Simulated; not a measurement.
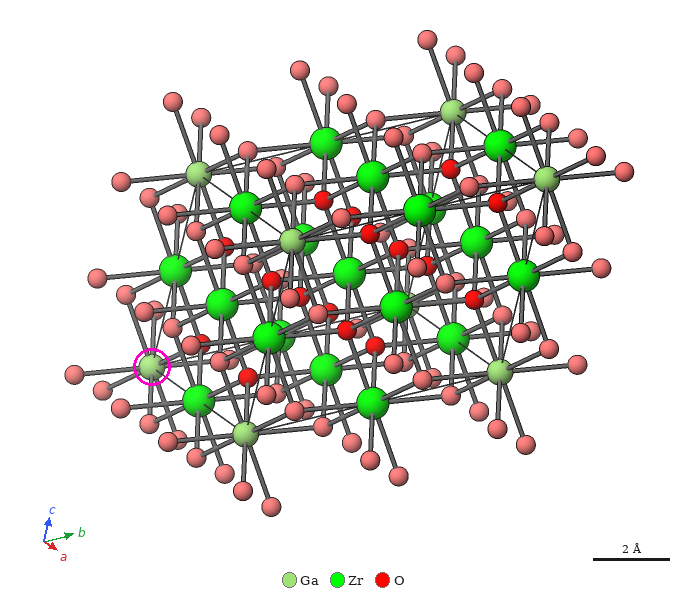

We look at a ball-and-stick model of the crystal slightly off an axis. Atoms at the boundary of the simulation cell (the box) are drawn once for each face, edge or corner they touch. Atoms outside the box are added where they are bonded to one inside, in fainter colours.

Treated as bonds: Ga–O up to 2.44 Å, O–Zr up to 2.77 Å (cut-off distances).

The composition is Zr$_{7}$GaO$_{16}$.

Q: To which atoms is each Zr bonded?

A: Each Zr has eight O in a cubic arrangement at about 2.2 Å. Some metal-metal contacts may not be counted.

Q: What sits at the ringed site, and what is around it?

A: It is the only gallium atom in the cell, bonded to eight O in a cubic arrangement at about 2.2 Å.

Q: How far does the bonding extend?

A: The bonds build a three-dimensional framework.

Starting structure: a structure as deposited in the Crystallography Open Database, repeated into a supercell with a point defect put in. The atoms were relaxed in a fixed cell with the program, DFT, PBE, plane-wave PAW, scalar-relativistic.

At this level of theory the cell isn't at rest (compressed, at 4 GPa), so its distances can differ from those at equilibrium, the more so the softer the solid.

The run behind this (24 atoms in its input) took 6.6 min (wall time) on one thread of Arm Neoverse V1, with a peak memory of 1 GiB. Command: `dft run input.yaml --threads 1 --pin off --max-ram 3072MiB --backend cpu --events-out ev --progress --plain --runs-dir out`. The host was shared, and the program was a development build.
